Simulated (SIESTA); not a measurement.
**A series of single points on Y**

System: Y (4 atoms in the cell).
Method: Kohn-Sham DFT of a periodic cell, PBE, PseudoDojo 0.4 standard, converted to PSML, no spin polarisation (SIESTA 5.4.2).

The 7 runs differ only in the geometry, by an even scaling of the cell at fixed fractional positions. The structure derives from a Materials Project entry.

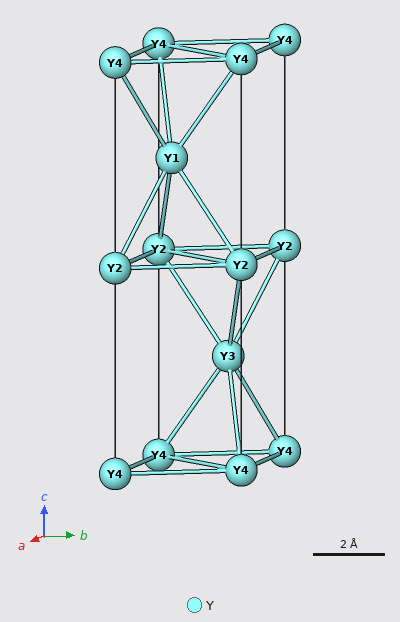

Figure 1. The structure of run 4 (ball-and-stick view of the cell of the calculation, seen slightly off an axis; atoms are numbered from 1 in the order of the input). An atom can appear more than once, as a periodic image.

**Input of run 4**
```
SystemName                      Y
SystemLabel                     Y
NumberOfSpecies                 1
NumberOfAtoms                   4
%block ChemicalSpeciesLabel
  1  39 Y
%endblock ChemicalSpeciesLabel

LatticeConstant                 1.0 Ang
%block LatticeVectors
     3.6425441402     0.0000000000     0.0000000000
    -1.8212720701     3.1545357598     0.0000000000
     0.0000000000     0.0000000000    11.8441303500
%endblock LatticeVectors
AtomicCoordinatesFormat         Fractional
%block AtomicCoordinatesAndAtomicSpecies
     0.6666666667     0.3333333333     0.7500000000  1  Y
     0.0000000000     0.0000000000     0.5000000000  1  Y
     0.3333333333     0.6666666667     0.2500000000  1  Y
     0.0000000000     0.0000000000     0.0000000000  1  Y
%endblock AtomicCoordinatesAndAtomicSpecies

%block kgrid.MonkhorstPack
    8   0   0  0.0
    0   8   0  0.0
    0   0   3  0.0
%endblock kgrid.MonkhorstPack
XC.Functional                   GGA
XC.Authors                      PBE
PAO.BasisSize                   DZP
PAO.EnergyShift                 0.003 Ry
Mesh.Cutoff                     800 Ry
OccupationFunction              FD
ElectronicTemperature           0.05 eV
MaxSCFIterations                120
SCF.MustConverge                false
SCF.Mixer.Method                Pulay
SCF.Mixer.Weight                0.25
SCF.Mixer.History               8
SCF.DM.Tolerance                5.0e-05
SCF.H.Tolerance                 1.0e-03 eV
WriteForces                     true
Charge.Mulliken                 end
%block PAO.Basis
  Y 5
  n=4 0 2
    3.677 0.000
  n=5 0 2
    9.467 0.000
  n=4 1 2
    4.308 0.000
  n=5 1 1
    9.467
  n=4 2 2
    8.361 0.000
%endblock PAO.Basis
```

Command:
```bash
siesta < Y.fdf > Y.out 2>&1
```

Run 3 differs from it as follows:
```diff
-     3.6425441402     0.0000000000     0.0000000000
-    -1.8212720701     3.1545357598     0.0000000000
-     0.0000000000     0.0000000000    11.8441303500
+     3.6180967986     0.0000000000     0.0000000000
+    -1.8090483993     3.1333637409     0.0000000000
+     0.0000000000     0.0000000000    11.7646371471
```

**Results, with one run withheld**

| run | volume per atom (Å³) | free energy per atom, from the lowest run given (meV) | pressure (GPa) |
| --- | --- | --- | --- |
| 1 | 31.982 | 1.31 | 0.74 |
| 2 | 32.663 | 0.00 | −0.11 |
| 3 | 33.343 | ? | ? |
| 4 | 34.024 | 7.55 | −1.62 |
| 5 | 34.704 | 15.86 | −2.28 |
| 6 | 35.385 | 26.87 | −2.89 |
| 7 | 36.065 | 40.37 | −3.45 |

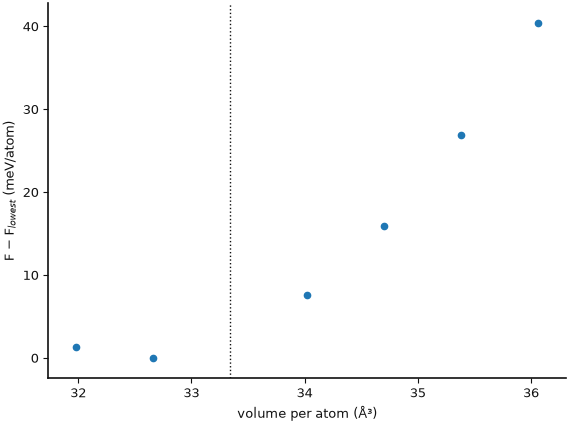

Figure 2. Free energy per atom of the runs given; the dotted line marks run 3.

Estimate the energy of run 3 from the others.

A cubic polynomial in V^(−2/3) (the Birch–Murnaghan form), fitted to the 6 runs given, misses them by at most 0.01 meV per atom. With x = V^(−2/3) − 0.09512 Å⁻², it reads F = 8.2019 − 5652.5 x + 9.8391e+05 x² − 4.6867e+06 x³ (meV per atom). At run 3 it gives 2.17 meV per atom, and the run itself gives 2.17. The slope of the fit gives a pressure −dF/dV of −0.90 GPa there, and the run prints −0.89 GPa. The fit has its minimum at 32.569 Å³ per atom, where V d²F/dV² gives 39.6 GPa. Cell shape and fractional positions are held, so this is the stiffness under even scaling; the relaxed bulk modulus wasn't computed.

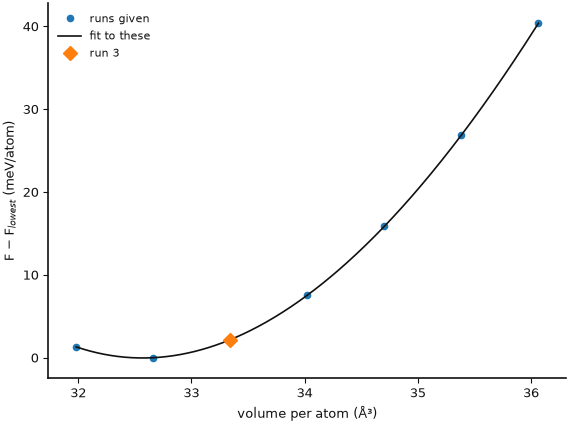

Figure 3. The fit and the withheld run.

**Some lines of the output (run 3)**
```
[...]
outcell: Cell volume (Ang**3)        :    133.3735
stepf: Fermi-Dirac step function
siesta: Etot    =     -4439.688385
siesta: FreeEng =     -4439.744383
        iscf     Eharris(eV)        E_KS(eV)     FreeEng(eV)     dDmax    Ef(eV) dHmax(eV)
siesta: E_KS(eV) =            -4439.9218
siesta: E_KS - E_eggbox =     -4439.9218
siesta: Etot    =     -4439.921802
siesta: FreeEng =     -4439.979990
siesta:         Fermi =      -5.411003
siesta: Cell volume =        133.373495 Ang**3
    Orbital volume contribution        =           9.063930 eV
```

Notes: Points of doubt noted for this run: mulliken charges of long orbitals. With a small basis of atomic orbitals these values can differ much from converged plane-wave results.

Cost: 7 timed runs behind this (PBE single point; inputs of 4 atoms) took 1.8 to 2.1 min of wall time each (median 1.9 min), on one thread of Intel Xeon 6975P-C (Granite Rapids). Launch command of the longest: `siesta Y.fdf > Y.out 2>&1`. The hosts were shared with other jobs, which can slow a run.
